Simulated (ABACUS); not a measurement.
**Electronic-structure run of SiC (part 2 of 2)**

The same run, continued: SiC (2 atoms in the cell); Kohn-Sham DFT of a periodic cell, BLYP, SPMS ONCV 1.0 PBE, no spin polarisation (ABACUS 3.10.1); cutoff 1360.57 eV, 9×9×9 k-mesh, fermi-dirac of 0.05 eV. The structure derives from an entry of the Crystallography Open Database.

Geometry of the input (Å; fractional positions):
```
0.0000  2.1790  2.1790
2.1790  0.0000  2.1790
2.1790  2.1790  0.0000
Si 0.0000  0.0000  0.0000
C  0.2500  0.2500  0.2500
```

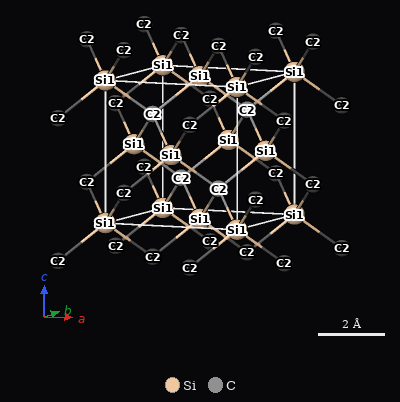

The structure (ball-and-stick view of the cell 4 times as large as that of the calculation, set on its symmetry axes, seen slightly off an axis; neighbours outside the cell are drawn fainter; atoms are numbered from 1 in the order of the input).

The program's output, continued
```
 SETUP SEARCHING RADIUS FOR PROGRAM TO SEARCH ADJACENT ATOMS
                  longest orb rcut (Bohr) = 7
   longest nonlocal projector rcut (Bohr) = 1.94
                     search radius (Bohr) = 17.9
              searching radius is (Bohr)) = 17.9
         searching radius unit is (Bohr)) = 1.89
                         PeriodicBoundary = 1
                        Radius(unit:lat0) = 9.46
                                   glayer = [ 5, 5, 5 ]
                             glayer_minus = [ 4, 4, 4 ]

Find the coordinate range of the input atom(unit:lat0).
                                  min_tau = [ -17.4, -17.4, -17.4 ]
                                  max_tau = [ 18.5, 18.5, 18.5 ]
                                BoxNumber = [ 9, 9, 9 ]

 SETUP EXTENDED REAL SPACE GRID FOR GRID INTEGRATION
                          real space grid = [ 40, 40, 40 ]
                 big cell numbers in grid = [ 8, 8, 8 ]
             meshcell numbers in big cell = [ 5, 5, 5 ]
                        extended fft grid = [ 12, 12, 12 ]
                dimension of extened grid = [ 33, 33, 33 ]
                            UnitCellTotal = 125
              Atom number in sub-FFT-grid = 2
    Local orbitals number in sub-FFT-grid = 26
                                ParaV.nnr = 13729
                                 init_chg = atomic

 LCAO ALGORITHM --------------- ION=   1  ELEC=   1--------------------------------

 Density error is 0.286677622021
----------------------------------------------------------
     Energy           Rydberg                 eV
----------------------------------------------------------
 E_KohnSham     -20.1655682912       -274.3666321678
 E_Harris       -19.0756224150       -259.5371577411
 E_Fermi        0.7525689291         10.2392255733
----------------------------------------------------------

 LCAO ALGORITHM --------------- ION=   1  ELEC=   2--------------------------------

 Density error is 0.120489306208
----------------------------------------------------------
     Energy           Rydberg                 eV
----------------------------------------------------------
 E_KohnSham     -20.3121629060       -276.3611542261
 E_Harris       -20.9353101297       -284.8395071608
 E_Fermi        0.8286213178         11.2739714067
----------------------------------------------------------

 LCAO ALGORITHM --------------- ION=   1  ELEC=   3--------------------------------

 Density error is 0.027520366568
----------------------------------------------------------
     Energy           Rydberg                 eV
----------------------------------------------------------
 E_KohnSham     -20.3305024695       -276.6106767879
 E_Harris       -20.3314092268       -276.6230138539
 E_Fermi        0.7989839839         10.8707347921
----------------------------------------------------------

 LCAO ALGORITHM --------------- ION=   1  ELEC=   4--------------------------------

 Density error is 0.00164225356429
----------------------------------------------------------
     Energy           Rydberg                 eV
----------------------------------------------------------
 E_KohnSham     -20.3305852179       -276.6118026382
 E_Harris       -20.3257541406       -276.5460724595
 E_Fermi        0.8017101082         10.9078256154
----------------------------------------------------------

 LCAO ALGORITHM --------------- ION=   1  ELEC=   5--------------------------------

 Density error is 0.000295204925626
----------------------------------------------------------
     Energy           Rydberg                 eV
----------------------------------------------------------
 E_KohnSham     -20.3305878838       -276.6118389101
 E_Harris       -20.3308987654       -276.6160686710
 E_Fermi        0.8018258578         10.9094004695
----------------------------------------------------------

 LCAO ALGORITHM --------------- ION=   1  ELEC=   6--------------------------------

 Density error is 1.48342103744e-05
----------------------------------------------------------
     Energy           Rydberg                 eV
----------------------------------------------------------
 E_KohnSham     -20.3305878995       -276.6118391232
 E_Harris       -20.3305705668       -276.6116032997
 E_Fermi        0.8018370860         10.9095532375
----------------------------------------------------------

 LCAO ALGORITHM --------------- ION=   1  ELEC=   7--------------------------------

 Density error is 1.16031083461e-06
----------------------------------------------------------
     Energy           Rydberg                 eV
----------------------------------------------------------
 E_KohnSham     -20.3305878995       -276.6118391236
 E_Harris       -20.3305878590       -276.6118385718
 E_Fermi        0.8018392551         10.9095827488
----------------------------------------------------------

 LCAO ALGORITHM --------------- ION=   1  ELEC=   8--------------------------------

 Density error is 2.15557809777e-07
----------------------------------------------------------
     Energy           Rydberg                 eV
----------------------------------------------------------
 E_KohnSham     -20.3305878995       -276.6118391236
 E_Harris       -20.3305886315       -276.6118490829
 E_Fermi        0.8018392271         10.9095823686
----------------------------------------------------------

 LCAO ALGORITHM --------------- ION=   1  ELEC=   9--------------------------------

 Density error is 1.63639270722e-08
----------------------------------------------------------
     Energy           Rydberg                 eV
----------------------------------------------------------
 E_KohnSham     -20.3305878995       -276.6118391236
 E_KS(sigma->0) -20.3305878995       -276.6118391235
 E_Harris       -20.3305878318       -276.6118382014
 E_band         2.4358743668         33.1417710010
 E_one_elec     5.6064505657         76.2796732487
 E_Hartree      2.3863408790         32.4678333248
 E_xc           -7.3921575880        -100.5754637106
 E_Ewald        -20.9312217562       -284.7838819862
 E_entropy(-TS) -0.0000000000        -0.0000000003
 E_descf        0.0000000000         0.0000000000
 E_exx          0.0000000000         0.0000000000
 E_Fermi        0.8018391790         10.9095817143
----------------------------------------------------------

 charge density convergence is achieved
 final etot is -276.61183912 eV
 EFERMI = 10.909581714 eV

 STATE ENERGY(eV) AND OCCUPATIONS    NSPIN == 1
 1/35 kpoint (Cartesian) = 0.0000 0.0000 0.0000 (617 pws)
       1       -5.24840     0.00274348
       2        9.98746     0.00274348
       3        9.98746     0.00274348
       4        9.98746     0.00274348
       5        17.2914    1.01584e-58
       6        17.3988    1.18430e-59
       7        17.3988    1.18430e-59
       8        17.3988    1.18430e-59
       9        24.7399        0.00000
      10        24.7399        0.00000
      11        27.7559        0.00000
      12        29.7121        0.00000
      13        29.7121        0.00000
      14        29.7121        0.00000

 2/35 kpoint (Cartesian) = 0.025496 0.025496 0.025496 (595 pws)
       1       -5.02656      0.0219479
       2        8.79907      0.0219479
       3        9.83331      0.0219479
       4        9.83331      0.0219479
       5        17.0697    6.84745e-56
       6        17.6962    2.47401e-61
       7        17.6962    2.47401e-61
       8        18.2437    4.34558e-66
       9        23.8819        0.00000
      10        23.8819        0.00000
      11        28.2727        0.00000
      12        29.5355        0.00000
      13        31.4176        0.00000
      14        31.4176        0.00000

 3/35 kpoint (Cartesian) = 0.050992 0.050992 0.050992 (585 pws)
       1       -4.35096      0.0219479
       2        6.39365      0.0219479
       3        9.48859      0.0219479
       4        9.48859      0.0219479
       5        16.4705    1.09717e-50
       6        18.0645    1.56377e-64
       7        18.0645    1.56377e-64
       8        19.8088    1.10585e-79
       9        23.3936        0.00000
      10        23.3936        0.00000
      11        27.7267        0.00000
      12        31.4582        0.00000
      13        33.9500        0.00000
      14        33.9500        0.00000

 4/35 kpoint (Cartesian) = 0.076488 0.076488 0.076488 (583 pws)
       1       -3.26571      0.0219479
       2        3.88373      0.0219479
       3        9.15067      0.0219479
       4        9.15067      0.0219479
       5        15.9634    2.78260e-46
       6        17.8071    2.69322e-62
       7        17.8071    2.69322e-62
       8        20.9517        0.00000
       9        24.6684        0.00000
      10        24.6684        0.00000
      11        27.4857        0.00000
      12        33.7090        0.00000
      13        34.0623        0.00000
      14        34.0623        0.00000

 5/35 kpoint (Cartesian) = 0.10198 0.10198 0.10198 (576 pws)
       1       -2.06662      0.0219479
       2        1.91561      0.0219479
       3        8.95383      0.0219479
       4        8.95383      0.0219479
       5        15.6964    5.80358e-44
       6        17.4557    3.03663e-59
       7        17.4557    3.03663e-59
       8        21.3173        0.00000
       9        26.9003        0.00000
      10        26.9003        0.00000
      11        28.0322        0.00000
      12        31.7467        0.00000
      13        31.7467        0.00000
      14        33.5626        0.00000

 6/35 kpoint (Cartesian) = 0.0000 0.0000 0.050992 (597 pws)
       1       -4.94974      0.0164609
       2        9.11913      0.0164609
       3        9.42427      0.0164609
       4        9.42427      0.0164609
       5        16.5943    6.90795e-52
       6        18.0193    2.89591e-64
       7        18.2665    2.06543e-66
       8        18.2665    2.06543e-66
       9        22.4429        0.00000
      10        25.1006        0.00000
      11        28.8683        0.00000
      12        30.2019        0.00000
      13        30.2019        0.00000
      14        32.3031        0.00000

[... levels at 29 further k points ...]

 correction force for each atom along direction 1 is 0.00500523
 correction force for each atom along direction 2 is -0.00460772
 correction force for each atom along direction 3 is -0.00662701
------------------------------------------------------------------------------------------
 TOTAL-FORCE (eV/Angstrom)
------------------------------------------------------------------------------------------
                       Si1         0.0000000000         0.0000000000         0.0000000000
                        C1         0.0000000000         0.0000000000         0.0000000000
------------------------------------------------------------------------------------------

----------------------------------------------------------------
 TOTAL-STRESS (KBAR)
----------------------------------------------------------------
       141.6771008581         0.0000000000        -0.0000000000
         0.0000000000       141.6771008581        -0.0000000000
        -0.0000000000        -0.0000000000       141.6771008581
----------------------------------------------------------------
 TOTAL-PRESSURE: 141.677101 KBAR

 --------------------------------------------
 !FINAL_ETOT_IS -276.6118391236092862 eV
 --------------------------------------------
```

Standard output
```
ABACUS v3.10.1

               Atomic-orbital Based Ab-initio Computation at UStc

 dft_functional readin is: GGA_X_B88+GGA_C_LYP
 dft_functional in pseudopot file is: PBE
 Please make sure this is what you need
 dft_functional readin is: GGA_X_B88+GGA_C_LYP
 dft_functional in pseudopot file is: PBE
 Please make sure this is what you need
 UNIFORM GRID DIM        : 40 * 40 * 40
 UNIFORM GRID DIM(BIG)   : 8 * 8 * 8
func,idGGA_X_B88 106
func,idGGA_C_LYP 131
 ---------------------------------------------------------
 Self-consistent calculations for electrons
 ---------------------------------------------------------
 SPIN    KPOINTS         PROCESSORS  THREADS     NBASE
 1       35              4           4           26
 ---------------------------------------------------------
 Use Systematically Improvable Atomic bases
 ---------------------------------------------------------
 ELEMENT ORBITALS        NBASE       NATOM       XC
 Si      2s2p1d-7au      13          1
 C       2s2p1d-6au      13          1
 ---------------------------------------------------------
 Initial plane wave basis and FFT box
 ---------------------------------------------------------
 -------------------------------------------
 SELF-CONSISTENT :
 -------------------------------------------
 START CHARGE      : atomic
 ITER       ETOT/eV          EDIFF/eV         DRHO
 GV1     -2.74366632e+02   0.00000000e+00   2.8668e-01
 GV2     -2.76361154e+02  -1.99452206e+00   1.2049e-01
 GV3     -2.76610677e+02  -2.49522562e-01   2.7520e-02
 GV4     -2.76611803e+02  -1.12585028e-03   1.6423e-03
 GV5     -2.76611839e+02  -3.62718793e-05   2.9520e-04
 GV6     -2.76611839e+02  -2.13094081e-07   1.4834e-05
 GV7     -2.76611839e+02  -4.13765999e-10   1.1603e-06
 GV8     -2.76611839e+02   1.40177733e-12   2.1556e-07
 GV9     -2.76611839e+02  -1.49845163e-12   1.6364e-08
----------------------------------------------------------------
 TOTAL-STRESS (KBAR)
----------------------------------------------------------------
       141.6771008581         0.0000000000        -0.0000000000
         0.0000000000       141.6771008581        -0.0000000000
        -0.0000000000        -0.0000000000       141.6771008581
----------------------------------------------------------------
 TOTAL-PRESSURE: 141.677101 KBAR
```

File mulliken.txt
```
 0
CALCULATE THE MULLIkEN ANALYSIS FOR EACH ATOM
 Total charge:	8
Decomposed Mulliken populations
0                             Zeta of Si              Spin 1
s                                      0              1.4103
s                                      1             -0.0264
SUM OVER M+Zeta                                       1.3839

pz                                     0              0.5068
px                                     0              0.4880
py                                     0              0.6009
SUM OVER M                                            1.5956
pz                                     1             -0.0933
px                                     1             -0.0054
py                                     1             -0.0229
SUM OVER M                                           -0.1216
SUM OVER M+Zeta                                       1.4740

dz^2                                   0              0.1479
dxz                                    0              0.1884
dyz                                    0              0.1907
dx^2-y^2                               0              0.0823
dxy                                    0              0.2384
SUM OVER M                                            0.8476
SUM OVER M+Zeta                                       0.8476

SUM OVER M+Zeta+L                                     3.7055

Total Charge on atom:                 Si              3.7055


1                              Zeta of C              Spin 1
s                                      0              1.5569
s                                      1              0.0162
SUM OVER M+Zeta                                       1.5730

pz                                     0              0.9013
px                                     0              0.8906
py                                     0              0.9345
SUM OVER M                                            2.7264
pz                                     1             -0.0516
px                                     1             -0.0338
py                                     1             -0.0006
SUM OVER M                                           -0.0860
SUM OVER M+Zeta                                       2.6404

dz^2                                   0              0.0161
dxz                                    0              0.0130
dyz                                    0              0.0178
dx^2-y^2                               0              0.0102
dxy                                    0              0.0239
SUM OVER M                                            0.0811
SUM OVER M+Zeta                                       0.0811

SUM OVER M+Zeta+L                                     4.2945

Total Charge on atom:                  C              4.2945
```

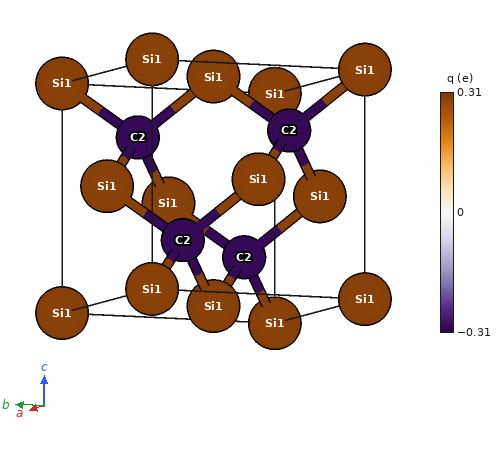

Mulliken charges, as the colour of each atom (ball-and-stick view of the cell 4 times as large as that of the calculation, set on its symmetry axes, seen at an oblique angle; atoms are numbered from 1 in the order of the input). By element: Si +0.29 and C −0.29 e.

Results in brief

| quantity | value |
| --- | --- |
| outcome | converged |
| space group (tolerance 0.01 Å) | F-43m (216) |
| electrons treated | 8 |
| free energy | −276.6118 eV |
| Fermi energy of the self-consistent step | 10.910 eV |
| gap on the k-point mesh | 1.85 eV |
| pressure | 14.17 GPa |
| largest force (length of the vector) | under 0.001 eV/Å |
| hardware | 4 threads of Intel Xeon (Sapphire Rapids), 16 GiB of memory available, shared host |

Remarks

Points of doubt noted for this run: home made orbitals. The cell is under a pressure of 14.2 GPa at this level, so it is not at its volume of zero pressure.
